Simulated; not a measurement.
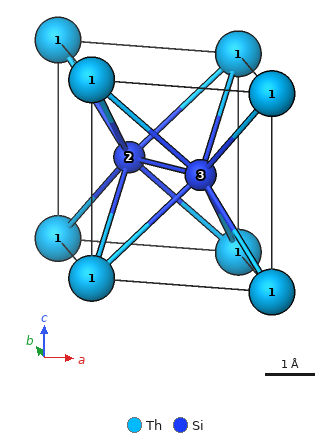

Fig. 1: The input geometry (ball-and-stick view of the cell of the calculation, seen slightly off an axis; atoms are numbered from 1 in the order of the input).

## Run report: ThSi2, nudged elastic band (part 1 of 2)

System: ThSi2 (3 atoms in the cell).
Method: DFT, r2SCAN, PAW with the program's default frozen-core files, scalar-relativistic, no spin polarisation.

The structure derives from an entry of the Crystallography Open Database. It belongs to a series of runs on one base structure; here: atoms 2, 3 slide by one cell vector a. Figures and captions count atoms from 1; the log counts them from 0 in places.

The program's output
```
Warning: neb: disabling space-group detection — the band's intermediate images generally break the endpoint symmetry, so no spatial operation reduces the k-mesh or symmetrises the density, except that a semilocal band can use its path's symmetry ahead of convergence; time reversal is kept, so that k and −k are solved as one point where they differ and the mesh holds both, and exact exchange and, on two spinor components, a DFT+U term hold to it where the run has them: on two components no moment then forms, and a state that bears one, which a typed moment (crystal.atoms[].spin; refused beside efield: under a hybrid functional) reaches, can lie lower, under hf by electronvolts; crystal.symmetry.detect: false (a key that needs symmetry detection or time reversal refuses this as the deck is read) with time_reversal: false beside it drops time reversal too
Warning: between the path's two end points as given, atom 2 moves 3.985 Å, but a periodic copy of its final position lies 0.000 Å from its initial position (atoms with a nearer copy: 2). The path is placed between the positions as given. If the final geometry was wrapped back into the cell, it goes the long way round and its barrier is wrong: give each position of final_atoms that was wrapped, be it another atom's, in the copy that is meant, in a crystal or on a slab the one nearest to the atom's initial position, of atoms alone in their cell the one beside the others as in crystal.atoms, all in one place with crystal.atoms. If the atom really moves that far, or all atoms stand shifted by as much, ignore this warning
Engine: dft, x86_64-unknown-linux-gnu
Pseudopotentials: kind: paw
Pseudopotential: Th, paw, valence charge 12, recommended cutoff 500 eV (meta_gga), Th.paw
Pseudopotential: Si, paw, valence charge 4, recommended cutoff 500 eV (meta_gga), Si.paw
Functional definition: r2SCAN
  parameter k0 = 0.174
  parameter k1 = 0.065
  parameter a1 = 4.9479
  exchange = r2scan_x(k0 = k0, k1 = k1, a1 = a1)
  correlation = r2scan_c
parallel-image band execution: 3 concurrent image workers
NEB image 0
Crystal: 3 atoms, lattice volume = 58.036 Å³
Basis set: ecut = 500 eV, 1461 PW (Γ), exchange–correlation on 120×120×128 points (64 copies of the dense FFT grid, shifted against one another)
Bands: 14, of which v1, the nominal top of the filled ones, is band 10 counted from 1 (9 counted from 0)
Symmetry: 1 space group operations
k-points: 123 of 245 (time reversal used)
Non-local potential: Th, projectors of the file, l = 0: 3, l = 1: 2, l = 2: 2, l = 3: 3
Non-local potential: Si, projectors of the file, l = 0: 2, l = 1: 2, l = 2: 2
PAW form: soft (Blöchl's): semilocal exchange-correlation on the pseudo side does not see the compensation charge
PAW frozen core: Th, regenerated for the run's functional (the file was generated under x = pbe(κ = 0.804, μ = 0.2195149727645171), c = pbe(β = 0.06672455060314922))
PAW frozen core: Si, regenerated for the run's functional (the file was generated under x = pbe(κ = 0.804, μ = 0.2195149727645171), c = pbe(β = 0.06672455060314922))
PAW one-centre angular grid: Th, 974 points (default); XC on 160 Gauss nodes
PAW one-centre angular grid: Si, 302 points (default); XC on 160 Gauss nodes
Initial density: superposition of atomic densities (neutral atoms: chi_scale 0, normalization atom), corrected by the library's trained network
Initial wavefunctions: pseudopotential atomic-orbital guess
Functional: x = r2scan, c = r2scan; τ floored in thin density (d = 2e-4 eV/Å³)
SCF iter   1: F=-14524.419976 eV  HF=-14524.381499 eV  |F-HF|=3.85e-2  |Δ(HF+E_count)|=         —  Δρ=7.49e-3  dr2=5.56e-2  dr2_τ=2.57e-2  ethr=1.77e-3  ⟨swp⟩=5.5  Hψ=10865  notcnv=0
preconditioner: auto → none  [metal: Δε(μ)=0.030 eV  Ē_g=11.145 eV  σ=0.050 eV  W_gap=0.15  n_scr=8 (ndim 8)  ℏωp=20.7 eV  f_vac=0.000  D(μ)=2.44/eV (n_scr^D=20)  sad-step TF]
SCF iter   2: F=-14524.445206 eV  HF=-14524.455883 eV  |F-HF|=1.07e-2  |Δ(HF+E_count)|=   7.44e-2  Δρ=4.28e-3  dr2=1.91e-2  dr2_τ=4.86e-4  ethr=2.78e-4  ⟨swp⟩=2.4  Hψ=4875  notcnv=0
SCF iter   3: F=-14524.451380 eV  HF=-14524.455473 eV  |F-HF|=4.09e-3  |Δ(HF+E_count)|=   4.10e-4  Δρ=1.64e-3  dr2=5.39e-3  dr2_τ=8.31e-5  ethr=9.57e-5  ⟨swp⟩=3.3  Hψ=4206  notcnv=0  defer=10
SCF iter   4: F=-14524.454293 eV  HF=-14524.454254 eV  |F-HF|=3.93e-5  |Δ(HF+E_count)|=   1.22e-3  Δρ=3.14e-4  dr2=5.63e-5  dr2_τ=5.46e-6  ethr=2.69e-5  ⟨swp⟩=2.1  Hψ=3456  notcnv=0
SCF iter   5: F=-14524.454316 eV  HF=-14524.454307 eV  |F-HF|=8.36e-6  |Δ(HF+E_count)|=   5.32e-5  Δρ=1.09e-4  dr2=5.26e-6  dr2_τ=1.48e-7  ethr=2.81e-7  ⟨swp⟩=2.0  Hψ=2983  notcnv=0
SCF iter   6: F=-14524.454318 eV  HF=-14524.454318 eV  |F-HF|=3.01e-7  |Δ(HF+E_count)|=   1.08e-5  Δρ=3.79e-5  dr2=1.43e-6  dr2_τ=3.24e-8  ethr=2.63e-8  ⟨swp⟩=2.0  Hψ=2953  notcnv=0
SCF iter   7: F=-14524.454318 eV  HF=-14524.454318 eV  |F-HF|=5.18e-8  |Δ(HF+E_count)|=   4.41e-7  Δρ=1.26e-5  dr2=2.01e-7  dr2_τ=9.21e-10  ethr=7.16e-9  ⟨swp⟩=2.9  Hψ=2839  notcnv=0
SCF iter   8: F=-14524.454318 eV  HF=-14524.454318 eV  |F-HF|=1.34e-9  |Δ(HF+E_count)|=   4.99e-8  Δρ=1.82e-6  dr2=3.71e-9  dr2_τ=6.01e-11  ethr=5.00e-10  ⟨swp⟩=5.0  Hψ=6191  notcnv=0
SCF 1 converged in 8 iterations: F = -14524.454318 eV  dr2 = 3.71e-9
  greatest PAW one-centre occupation: 0.972 electrons in one spin orbital (limit 2), on the Th atom at site 0 (counted from 0), in its partial waves of l = 0
NSCF: frozen V_eff on 123 k-points
NEB image 4
SCF iter   1: F=-14524.419976 eV  HF=-14524.381499 eV  |F-HF|=3.85e-2  |Δ(HF+E_count)|=         —  Δρ=7.49e-3  dr2=5.56e-2  dr2_τ=2.57e-2  ethr=1.77e-3  ⟨swp⟩=5.5  Hψ=10865  notcnv=0
SCF iter   2: F=-14524.445206 eV  HF=-14524.455883 eV  |F-HF|=1.07e-2  |Δ(HF+E_count)|=   7.44e-2  Δρ=4.28e-3  dr2=1.91e-2  dr2_τ=4.86e-4  ethr=2.78e-4  ⟨swp⟩=2.4  Hψ=4875  notcnv=0
SCF iter   3: F=-14524.451380 eV  HF=-14524.455473 eV  |F-HF|=4.09e-3  |Δ(HF+E_count)|=   4.11e-4  Δρ=1.64e-3  dr2=5.39e-3  dr2_τ=8.31e-5  ethr=9.57e-5  ⟨swp⟩=3.3  Hψ=4206  notcnv=0  defer=10
SCF iter   4: F=-14524.454292 eV  HF=-14524.454252 eV  |F-HF|=3.93e-5  |Δ(HF+E_count)|=   1.22e-3  Δρ=3.14e-4  dr2=5.63e-5  dr2_τ=5.46e-6  ethr=2.69e-5  ⟨swp⟩=2.1  Hψ=3456  notcnv=0
SCF iter   5: F=-14524.454316 eV  HF=-14524.454307 eV  |F-HF|=8.36e-6  |Δ(HF+E_count)|=   5.47e-5  Δρ=1.09e-4  dr2=5.26e-6  dr2_τ=1.48e-7  ethr=2.81e-7  ⟨swp⟩=2.0  Hψ=2983  notcnv=0
SCF iter   6: F=-14524.454318 eV  HF=-14524.454318 eV  |F-HF|=3.01e-7  |Δ(HF+E_count)|=   1.08e-5  Δρ=3.79e-5  dr2=1.43e-6  dr2_τ=3.24e-8  ethr=2.63e-8  ⟨swp⟩=2.0  Hψ=2952  notcnv=0
SCF iter   7: F=-14524.454318 eV  HF=-14524.454318 eV  |F-HF|=5.18e-8  |Δ(HF+E_count)|=   4.41e-7  Δρ=1.26e-5  dr2=2.01e-7  dr2_τ=9.22e-10  ethr=7.16e-9  ⟨swp⟩=2.9  Hψ=2844  notcnv=0
SCF iter   8: F=-14524.454318 eV  HF=-14524.454318 eV  |F-HF|=1.34e-9  |Δ(HF+E_count)|=   4.99e-8  Δρ=1.82e-6  dr2=3.70e-9  dr2_τ=6.02e-11  ethr=5.00e-10  ⟨swp⟩=5.0  Hψ=6191  notcnv=0
SCF 2 converged in 8 iterations: F = -14524.454318 eV  dr2 = 3.70e-9
[... from here on the iterations of each SCF are left out, up to the last one ...]
NSCF: frozen V_eff on 123 k-points
NEB end point (image 0): max|allowed force component| = 7.190e-6 eV/Å (the criterion of neb.relax_end_points is 1.000e-2)
NEB end point (image 4): max|allowed force component| = 7.052e-6 eV/Å (the criterion of neb.relax_end_points is 1.000e-2)
NEB image 0, for its relaxation
Initial density: handed on by an earlier stage of this run
Initial wavefunctions: those handed on with the density
preconditioner: auto → none  [metal: Δε(μ)=0.033 eV  Ē_g=11.060 eV  σ=0.050 eV  W_gap=0.16  n_scr=8 (ndim 8)  ℏωp=20.7 eV  f_vac=0.000  D(μ)=2.70/eV (n_scr^D=20)]
SCF 3 converged in 2 iterations: F = -14524.454318 eV  dr2 = 1.06e-9
NEB image 0, for its relaxation
preconditioner: auto → none  [metal: Δε(μ)=0.029 eV  Ē_g=11.060 eV  σ=0.050 eV  W_gap=0.14  n_scr=8 (ndim 8)  ℏωp=20.7 eV  f_vac=0.000  D(μ)=2.70/eV (n_scr^D=20)]
SCF 4 converged in 7 iterations: F = -14524.454008 eV  dr2 = 8.39e-11
NEB image 0, for its relaxation
preconditioner: auto → none  [metal: Δε(μ)=0.028 eV  Ē_g=11.060 eV  σ=0.050 eV  W_gap=0.14  n_scr=8 (ndim 8)  ℏωp=20.7 eV  f_vac=0.000  D(μ)=2.70/eV (n_scr^D=20)]
SCF 5 converged in 8 iterations: F = -14524.454008 eV  dr2 = 3.77e-11
NEB image 0, for its relaxation
preconditioner: auto → none  [metal: Δε(μ)=0.008 eV  Ē_g=11.079 eV  σ=0.050 eV  W_gap=0.04  n_scr=8 (ndim 8)  ℏωp=20.7 eV  f_vac=0.000  D(μ)=2.67/eV (n_scr^D=20)]
SCF 6 converged in 8 iterations: F = -14524.453507 eV  dr2 = 9.07e-11
NEB image 0, for its relaxation
preconditioner: auto → none  [metal: Δε(μ)=0.022 eV  Ē_g=11.070 eV  σ=0.050 eV  W_gap=0.11  n_scr=8 (ndim 8)  ℏωp=20.7 eV  f_vac=0.000  D(μ)=2.65/eV (n_scr^D=20)]
SCF 7 converged in 9 iterations: F = -14524.453496 eV  dr2 = 1.85e-11
NEB image 0, for its relaxation
preconditioner: auto → none  [metal: Δε(μ)=0.012 eV  Ē_g=11.060 eV  σ=0.050 eV  W_gap=0.06  n_scr=8 (ndim 8)  ℏωp=20.7 eV  f_vac=0.000  D(μ)=2.69/eV (n_scr^D=20)]
SCF 8 converged in 8 iterations: F = -14524.453694 eV  dr2 = 4.59e-11
NEB image 0, for its relaxation
preconditioner: auto → none  [metal: Δε(μ)=0.001 eV  Ē_g=11.065 eV  σ=0.050 eV  W_gap=0.01  n_scr=8 (ndim 8)  ℏωp=20.7 eV  f_vac=0.000  D(μ)=2.68/eV (n_scr^D=20)]
SCF 9 converged in 9 iterations: F = -14524.453694 eV  dr2 = 1.06e-11
NEB image 0, for its relaxation
preconditioner: auto → none  [metal: Δε(μ)=0.003 eV  Ē_g=11.070 eV  σ=0.050 eV  W_gap=0.02  n_scr=8 (ndim 8)  ℏωp=20.7 eV  f_vac=0.000  D(μ)=2.68/eV (n_scr^D=20)]
SCF 10 converged in 8 iterations: F = -14524.453750 eV  dr2 = 8.00e-11
NEB image 0, for its relaxation
preconditioner: auto → none  [metal: Δε(μ)=0.004 eV  Ē_g=11.065 eV  σ=0.050 eV  W_gap=0.02  n_scr=8 (ndim 8)  ℏωp=20.7 eV  f_vac=0.000  D(μ)=2.68/eV (n_scr^D=20)]
SCF 11 converged in 9 iterations: F = -14524.453754 eV  dr2 = 9.66e-12
NEB image 0, for its relaxation
SCF 12 converged in 5 iterations: F = -14524.454318 eV  dr2 = 3.67e-8
NEB image 0
SCF 13 converged in 2 iterations: F = -14524.454318 eV  dr2 = 1.12e-8
NSCF: frozen V_eff on 123 k-points
NEB end point (image 0): relaxed in 73 SCF iterations, -0.000000 eV lower, largest move of an atom 0.000 Å; tested for a saddle point, 0 escaped on the way
NEB image 4, for its relaxation
SCF 14 converged in 2 iterations: F = -14524.454318 eV  dr2 = 1.05e-9
NEB image 4, for its relaxation
SCF 15 converged in 7 iterations: F = -14524.454008 eV  dr2 = 8.40e-11
NEB image 4, for its relaxation
SCF 16 converged in 8 iterations: F = -14524.454008 eV  dr2 = 3.74e-11
NEB image 4, for its relaxation
SCF 17 converged in 8 iterations: F = -14524.453507 eV  dr2 = 9.08e-11
NEB image 4, for its relaxation
SCF 18 converged in 9 iterations: F = -14524.453496 eV  dr2 = 1.89e-11
NEB image 4, for its relaxation
SCF 19 converged in 8 iterations: F = -14524.453694 eV  dr2 = 4.55e-11
NEB image 4, for its relaxation
SCF 20 converged in 9 iterations: F = -14524.453694 eV  dr2 = 1.07e-11
NEB image 4, for its relaxation
SCF 21 converged in 8 iterations: F = -14524.453750 eV  dr2 = 8.04e-11
NEB image 4, for its relaxation
SCF 22 converged in 9 iterations: F = -14524.453754 eV  dr2 = 9.71e-12
NEB image 4, for its relaxation
SCF 23 converged in 5 iterations: F = -14524.454318 eV  dr2 = 3.67e-8
NEB image 4
SCF 24 converged in 2 iterations: F = -14524.454318 eV  dr2 = 1.12e-8
NSCF: frozen V_eff on 123 k-points
NEB end point (image 4): relaxed in 73 SCF iterations, -0.000000 eV lower, largest move of an atom 0.000 Å; tested for a saddle point, 0 escaped on the way
NEB image 1
Symmetry: 4 space group operations
k-points: 48 of 245 (time reversal used)
preconditioner: auto → none  [metal: Δε(μ)=0.026 eV  Ē_g=10.949 eV  σ=0.050 eV  W_gap=0.13  n_scr=8 (ndim 8)  ℏωp=20.7 eV  f_vac=0.000  D(μ)=1.07/eV (n_scr^D=8)  sad-step TF]
SCF 25 converged in 8 iterations: F = -14521.436488 eV  dr2 = 3.39e-8
NEB image 2
preconditioner: auto → none  [metal: Δε(μ)=0.009 eV  Ē_g=10.843 eV  σ=0.050 eV  W_gap=0.05  n_scr=8 (ndim 8)  ℏωp=20.7 eV  f_vac=0.000  D(μ)=2.80/eV (n_scr^D=20)  sad-step TF]
SCF 26 converged in 7 iterations: F = -14516.855101 eV  dr2 = 7.52e-8
NEB image 3
SCF 27 converged in 8 iterations: F = -14521.436488 eV  dr2 = 3.44e-8
NEB iter   1: max|band force component| = 6.118e0 eV/Å  barrier→ = 7.5992 eV  barrier← = 7.5992 eV  Δτ_max = 0.1275 Å  (43 SCF iters)
NEB image 1
preconditioner: auto → none  [metal: Δε(μ)=0.026 eV  Ē_g=10.914 eV  σ=0.050 eV  W_gap=0.13  n_scr=8 (ndim 8)  ℏωp=20.7 eV  f_vac=0.000  D(μ)=1.66/eV (n_scr^D=8)]
SCF 28 converged in 7 iterations: F = -14521.642057 eV  dr2 = 1.86e-8
NEB image 2
preconditioner: auto → none  [metal: Δε(μ)=0.051 eV  Ē_g=10.867 eV  σ=0.050 eV  W_gap=0.25  n_scr=8 (ndim 8)  ℏωp=20.7 eV  f_vac=0.000  D(μ)=2.51/eV (n_scr^D=20)]
SCF 29 converged in 8 iterations: F = -14518.186819 eV  dr2 = 6.44e-9
NEB image 3
SCF 30 converged in 7 iterations: F = -14521.642057 eV  dr2 = 1.84e-8
NEB iter   2: max|band force component| = 4.423e0 eV/Å  barrier→ = 6.2675 eV  barrier← = 6.2675 eV  Δτ_max = 0.2000 Å  (22 SCF iters)
[... from here on the SCF iterations and repeated set-up lines of each step are left out, up to the last step ...]
NEB image 1
SCF 31 converged in 7 iterations: F = -14521.744831 eV  dr2 = 3.87e-8
NEB image 2
SCF 32 converged in 7 iterations: F = -14519.563987 eV  dr2 = 3.24e-8
NEB image 3
SCF 33 converged in 7 iterations: F = -14521.744831 eV  dr2 = 3.83e-8
NEB iter   3: max|band force component| = 2.685e0 eV/Å  barrier→ = 4.8903 eV  barrier← = 4.8903 eV  Δτ_max = 0.2000 Å  (21 SCF iters)
NEB image 1
SCF 34 converged in 7 iterations: F = -14521.591757 eV  dr2 = 1.06e-8
NEB image 2
SCF 35 converged in 7 iterations: F = -14520.623882 eV  dr2 = 2.37e-8
NEB image 3
SCF 36 converged in 7 iterations: F = -14521.591757 eV  dr2 = 1.06e-8
NEB iter   4: max|band force component| = 3.025e0 eV/Å  barrier→ = 3.8304 eV  barrier← = 3.8304 eV  Δτ_max = 0.1752 Å  (21 SCF iters)
NEB image 1
SCF 37 converged in 7 iterations: F = -14521.378720 eV  dr2 = 6.57e-9
NEB image 2
SCF 38 converged in 7 iterations: F = -14521.882751 eV  dr2 = 7.16e-9
NEB image 3
SCF 39 converged in 7 iterations: F = -14521.378720 eV  dr2 = 6.54e-9
NEB iter   5: max|band force component| = 4.058e0 eV/Å  barrier→ = 3.0756 eV  barrier← = 3.0756 eV  Δτ_max = 0.1712 Å  (21 SCF iters)
NEB image 1
SCF 40 converged in 6 iterations: F = -14521.174553 eV  dr2 = 9.14e-8
NEB image 2
SCF 41 converged in 7 iterations: F = -14523.272270 eV  dr2 = 1.90e-8
NEB image 3
SCF 42 converged in 6 iterations: F = -14521.174553 eV  dr2 = 9.14e-8
NEB iter   6: max|band force component| = 3.748e0 eV/Å  barrier→ = 3.2798 eV  barrier← = 3.2798 eV  Δτ_max = 0.1783 Å  (19 SCF iters)
NEB image 1
SCF 43 converged in 7 iterations: F = -14521.033471 eV  dr2 = 4.31e-9
NEB image 2
SCF 44 converged in 7 iterations: F = -14524.280106 eV  dr2 = 1.52e-8
NEB image 3
SCF 45 converged in 7 iterations: F = -14521.033471 eV  dr2 = 4.11e-9
NEB iter   7: max|band force component| = 1.708e0 eV/Å  barrier→ = 3.4208 eV  barrier← = 3.4208 eV  Δτ_max = 0.1099 Å  (21 SCF iters)
NEB image 1
SCF 46 converged in 6 iterations: F = -14521.015120 eV  dr2 = 3.55e-8
NEB image 2
SCF 47 converged in 7 iterations: F = -14524.451658 eV  dr2 = 1.68e-8
NEB image 3
SCF 48 converged in 6 iterations: F = -14521.015120 eV  dr2 = 3.55e-8
NEB iter   8: max|band force component| = 3.119e-1 eV/Å  barrier→ = 3.4392 eV  barrier← = 3.4392 eV  CI = image 3  Δτ_max = 0.0527 Å  (19 SCF iters)
NEB image 1
SCF 49 converged in 7 iterations: F = -14521.024860 eV  dr2 = 5.92e-9
NEB image 2
SCF 50 converged in 6 iterations: F = -14524.452673 eV  dr2 = 6.49e-9
NEB image 3
SCF 51 converged in 7 iterations: F = -14521.032567 eV  dr2 = 2.74e-8
NEB iter   9: max|band force component| = 2.797e-1 eV/Å  barrier→ = 3.4295 eV  barrier← = 3.4295 eV  CI = image 1  Δτ_max = 0.0302 Å  (20 SCF iters)
NEB image 1
SCF 52 converged in 7 iterations: F = -14521.029664 eV  dr2 = 2.94e-9
NEB image 2
SCF 53 converged in 6 iterations: F = -14524.454230 eV  dr2 = 1.18e-8
NEB image 3
SCF 54 converged in 6 iterations: F = -14521.029590 eV  dr2 = 8.70e-9
NEB iter  10: max|band force component| = 3.436e-2 eV/Å  barrier→ = 3.4247 eV  barrier← = 3.4247 eV  CI = image 3  Δτ_max = 0.0000 Å  (19 SCF iters)
NEB image 1
SCF 55 converged in 2 iterations: F = -14521.029664 eV  dr2 = 8.46e-10
NEB image 2
SCF 56 converged in 2 iterations: F = -14524.454230 eV  dr2 = 2.56e-9
NEB image 3
SCF 57 converged in 2 iterations: F = -14521.029590 eV  dr2 = 2.81e-9
NEB image 1
NEB image 2
NEB image 3
NEB image 3, as the band closes
SCF 58 converged in 2 iterations: F = -14521.029590 eV  dr2 = 9.52e-10
NEB point 1 about image 3
SCF 59 converged in 8 iterations: F = -14521.063497 eV  dr2 = 4.46e-10
NEB point 2 about image 3
SCF 60 converged in 8 iterations: F = -14521.060032 eV  dr2 = 3.61e-10
NEB point 3 about image 3
SCF 61 converged in 9 iterations: F = -14521.003615 eV  dr2 = 3.14e-10
NEB point 4 about image 3
SCF 62 converged in 9 iterations: F = -14521.012246 eV  dr2 = 2.25e-10
NEB point 5 about image 3
SCF 63 converged in 8 iterations: F = -14521.028134 eV  dr2 = 1.54e-9
NEB point 6 about image 3
SCF 64 converged in 9 iterations: F = -14521.072010 eV  dr2 = 2.05e-10
NEB point 7 about image 3
SCF 65 converged in 9 iterations: F = -14521.075612 eV  dr2 = 2.14e-10
NEB point 8 about image 3
SCF 66 converged in 8 iterations: F = -14521.042323 eV  dr2 = 7.34e-10
NEB point 9 about image 3
SCF 67 converged in 8 iterations: F = -14521.041709 eV  dr2 = 7.37e-10
NEB image 0, as the band closes
SCF 68 converged in 3 iterations: F = -14524.454318 eV  dr2 = 1.12e-9
NEB point 1 about image 0
SCF 69 converged in 8 iterations: F = -14524.447588 eV  dr2 = 3.44e-10
NEB point 2 about image 0
SCF 70 converged in 8 iterations: F = -14524.447596 eV  dr2 = 3.34e-10
NEB iter  11: max|band force component| = 3.437e-2 eV/Å  barrier→ = 3.4247 eV  barrier← = 3.4247 eV  CI = image 3  CI's point: of higher order  Δτ_max = 0.1000 Å  (103 SCF iters)
NEB image 1
SCF 71 converged in 6 iterations: F = -14521.035332 eV  dr2 = 3.30e-8
NEB image 2
SCF 72 converged in 6 iterations: F = -14524.442345 eV  dr2 = 8.84e-8
NEB image 3
SCF 73 converged in 8 iterations: F = -14521.075397 eV  dr2 = 2.69e-9
```

The run behind this (3 atoms in its input) took 6.1 min of wall time on 4 threads of Intel Xeon 6975P-C (Granite Rapids), with a peak memory of 1.4 GiB. The command was `dft run input.yaml --threads 4 --pin off --max-ram 6144MiB --backend cpu --events-out ev --progress --plain --runs-dir out`. The host was shared, so the time is rough. The program was a development build.
